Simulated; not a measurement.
```cif
data_structure
_symmetry_space_group_name_H-M 'P 1'
_symmetry_Int_Tables_number 1
_cell_length_a 4.6837
_cell_length_b 3.4226
_cell_length_c 5.1288
_cell_angle_alpha 90.000
_cell_angle_beta 99.540
_cell_angle_gamma 90.000
_cell_volume 81.08
loop_
_atom_site_label
_atom_site_type_symbol
_atom_site_fract_x
_atom_site_fract_y
_atom_site_fract_z
_atom_site_occupancy
Cu1 Cu 0.25000 0.25000 0.00000 1
Cu2 Cu 0.75000 0.75000 0.00000 1
Cu3 Cu 0.25000 0.75000 0.50000 1
Cu4 Cu 0.75000 0.25000 0.50000 1
O1 O 0.00000 0.41840 0.25000 1
O2 O 0.50000 0.91840 0.25000 1
O3 O 0.00000 0.58160 0.75000 1
O4 O 0.50000 0.08160 0.75000 1
```

Space group C2/c; computed pressure about 8 GPa in this cell; computed without spin polarisation; Hubbard U of 4 eV on Cu d only.

The calculation used an electronic-structure code, DFT, PBE+U, PAW, plane waves, scalar-relativistic.

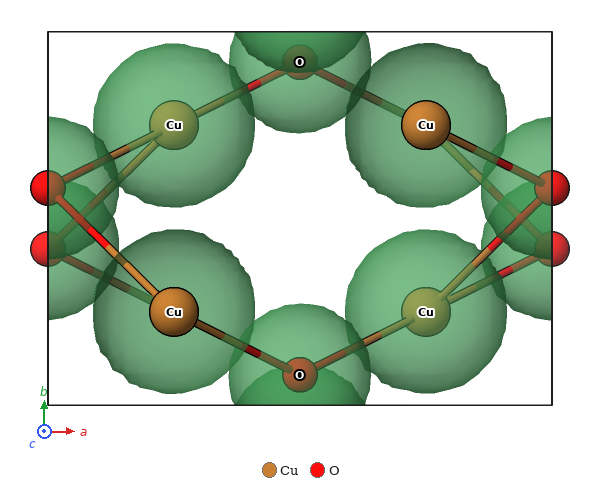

CuO. Isosurface of the valence electron density at 1.5 e/Å³ (green), seen along the c axis. Sticks mark near contacts.

Core electrons are frozen (PAW), and the valence fields are smoothed inside the atomic spheres.

How is the density connected at this value?

At this value the density breaks into separate islands; it holds about 75 % of the electrons treated as valence (semicore included). It bridges none of the near contacts. It is pinched off along the shortest Cu–O (1.95 Å) contacts. On the grid the lowest density along these lines, outside the cores, is 0.65 e/Å³ (Cu–O, 1.95 Å).

Does the calculation make it a metal, or give it a gap?

It has no gap at the Fermi level in this calculation; for some compounds with open d or f shells that is a failure of the functional, or of the magnetic order tried, and not a property.

The run behind this (4 atoms in its input) took 2.4 s of wall time on 2 threads of Intel Xeon 6975P-C (Granite Rapids), with a peak memory of 0.45 GiB. Launch command: `dft run input.yaml --threads 2 --pin off --max-ram 5120MiB --backend cpu --events-out ev --progress --plain --runs-dir out`. The host was shared, and the program was a development build.
